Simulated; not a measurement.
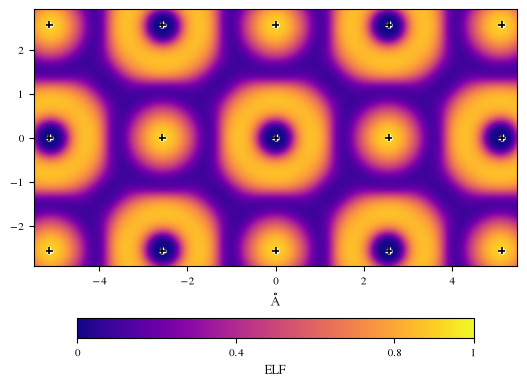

The electron localisation function on a plane through atoms (crosses mark nuclei in the plane).

These are results of Kohn-Sham DFT of a periodic cell, r2SCAN with D3(BJ), built-in PAW, not measurements.

Candidates:
A. MnS, a = 5.14 Å, b = 5.14 Å, c = 5.14 Å, α = 90.00°, β = 90.00°, γ = 90.00°. Space group Fm-3m; spin-polarised.
B. Si, a = 5.48 Å, b = 5.48 Å, c = 5.48 Å, α = 90.00°, β = 90.00°, γ = 90.00°. Space group Fd-3m; a cell that goes back to a database of computed crystals (as listed there, or changed since), not necessarily the ambient phase; computed pressure about −3 GPa in this cell.

**Which system is this?**

Candidate A: MnS on the (100) plane of the conventional cell, which holds Mn and S. Mn–S (2.57 Å): the ELF peaks at about 0.85 in the valence shell of S, 0.8 Å from its nucleus, and is about 0.40 at the midpoint.

Timing: of two timed runs behind this (r2SCAN+D3(BJ) single point; inputs of 2 atoms), the shorter took 0.58 s of wall time and the longer 1.9 s, on 2 threads of AMD EPYC 9B45 (Zen 5). The hosts were shared, so the times are rough. The program was a development build.
